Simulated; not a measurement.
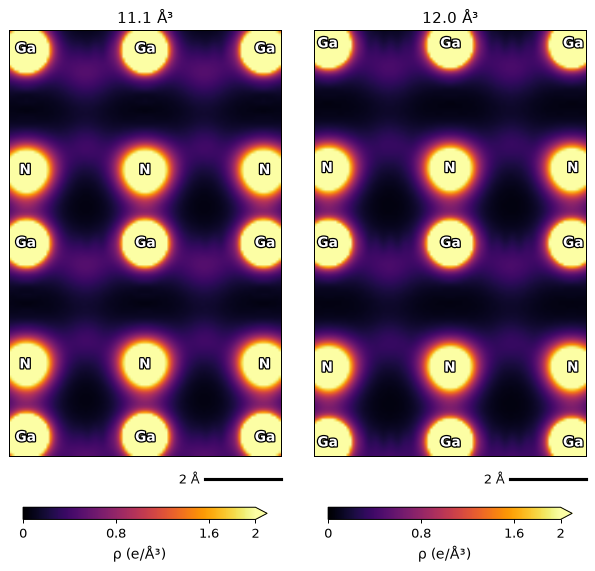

GaN. The valence charge density (pseudo) of cells scaled evenly to different volumes (given per atom above each panel), on the (100) plane of each (indices in the axes of the cell below), at one length scale and on one colour scale.

The calculation used an electronic-structure code, Kohn-Sham DFT of a periodic cell, PBE, built-in PAW.

Core electrons are frozen (PAW), and the valence fields are smoothed inside the atomic spheres.

The largest cell:

```
Ga N
1.0
     3.24237    0.00000    0.00000
    -1.62118    2.80797    0.00000
     0.00000    0.00000    5.26732
Ga N
2 2
Direct
  0.66667 0.33333 0.50000
  0.33333 0.66667 0.00000
  0.66667 0.33333 0.87500
  0.33333 0.66667 0.37500
```

| volume (Å³/atom) | Ga–N contact in the plane (Å) | ρ at its midpoint (e/Å³) | pressure (GPa) | gap on the mesh (eV) | 
| --- | --- | --- | --- | --- |
| 11.08 | 1.924 | 0.799 | 11.6 | 2.10 | 
| 11.31 | 1.937 | ? | ? | ? | 
| 11.99 | 1.975 | 0.725 | −3.2 | 1.58 | 

**Estimate the missing row, and compare with the calculation.**

Over the known rows ln ρ falls by 1.91 per Å of Ga–N distance (the line through the two), which gives 0.779 e/Å³ at 1.937 Å; the calculation gives 0.781 e/Å³. For the pressure, a straight line in volume between the neighbouring rows gives 7.9 GPa; the calculation gives 7.3, lower because pressure rises ever faster on compression. For the gap on the mesh, a straight line in volume between the neighbouring rows gives 1.97 eV; the calculation gives 1.96.

Timing: 3 timed runs behind this (PBE single point; inputs of 4 atoms) took 3.2 to 4.5 s of wall time each, on one thread of Intel Xeon at 2.3 GHz. Launch command: `dft run input.yaml --threads 1 --pin off --max-ram 3584MiB --backend cpu --events-out ev --progress --plain --runs-dir out`. The hosts were shared with other jobs. The program was a development build.
